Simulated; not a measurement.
**Fe$_{2}$C: density, localisation and related maps**

```
CELL_PARAMETERS angstrom
4.27100 0.00000 0.00000
0.00000 4.72200 0.00000
0.00000 0.00000 2.83500
ATOMIC_POSITIONS crystal
Fe 0.25295 0.65875 0.00000
Fe 0.74705 0.34125 0.00000
Fe 0.24705 0.15875 0.50000
Fe 0.75295 0.84125 0.50000
C 0.00000 0.00000 0.00000
C 0.50000 0.50000 0.50000
```

Space group Pnnm; spin-polarised.

Theory: DFT r2SCAN, scalar-relativistic, plane waves, PAW.

The density is the valence pseudo-density of a PAW calculation; it isn't the true density close to the nuclei.

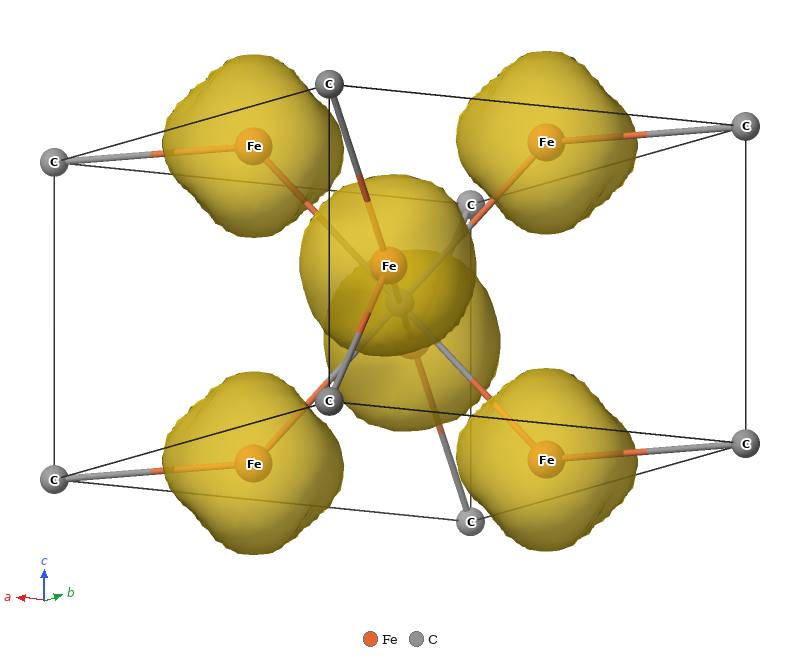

Figure 1. Isosurface of the magnetisation density (up minus down) at +0.2 e/Å³ (yellow), seen at an oblique angle. Sticks mark near contacts.

Question: Which atoms carry the moments, and with what signs?

Answer: The spin density sits on Fe: +1.9 μB (×4) in one cell of 6 atoms, with smaller moments on other sites: C (up to −0.17 μB): parallel moments (a ferromagnetic arrangement) in this solution. The cell of the calculation (6 atoms) carries 7.7 μB of net spin moment.

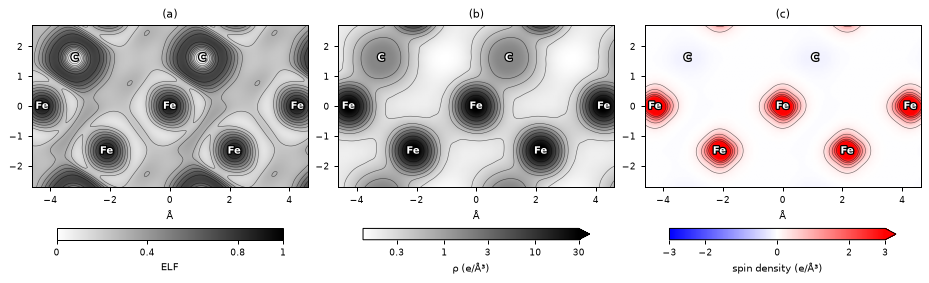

Figure 2. (a) ELF; (b) valence charge density (pseudo); (c) spin density (up minus down) on the (001) plane of the conventional cell.

Question: Interpret the plot.

Answer:
- The plane passes through Fe and C nuclei.
- Fe–C (1.94 Å): the density is about 0.77 e/Å³ at the midpoint; the ELF peaks at about 0.75 in the valence shell of C, 0.6 Å from its nucleus, and is about 0.30 at the midpoint.
- Between the atoms the lowest density in this plane is 0.13 e/Å³.
- The features right at Fe lie inside the PAW spheres, where the map follows smoothed inner orbitals and isn't to be read closely.

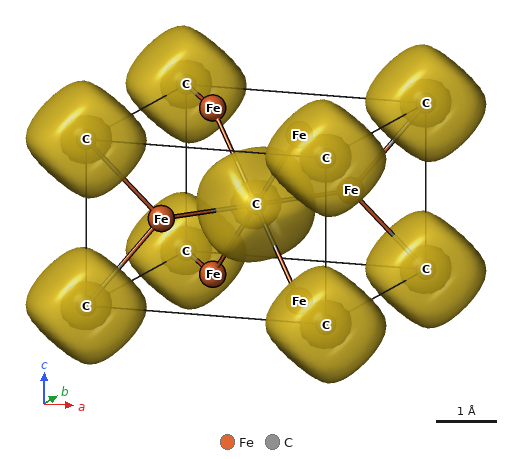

Figure 3. Isosurface of the ELF at 0.55 (yellow), seen slightly off an axis. Only the valence region is drawn (cores and ρ < 0.01 e/Å³ removed). Sticks mark near contacts.

Question: Where are the electrons localised?

Answer: The surface consists of two regions wrapped around C (the valence shell of each), counted in one cell of 6 atoms. Regions shared between cells count once.


Fe–C (1.92 Å): the ELF peaks at about 0.75 in the valence shell of C, 0.6 Å from its nucleus, and is about 0.35 at the midpoint.

Question: Does the calculation give a band gap?

Answer: It has no gap at the Fermi level at this level of theory.

Run time: the r2SCAN single point behind this (6 atoms in its input) took 40 s (wall time) on 2 threads of AMD EPYC 9R45 (Zen 5), with a peak memory of 1.2 GiB. Launch command: `dft run input.yaml --threads 2 --pin off --max-ram 5120MiB --backend cpu --events-out ev --progress --plain --runs-dir out`. The host was shared with other jobs. The program was a development build.
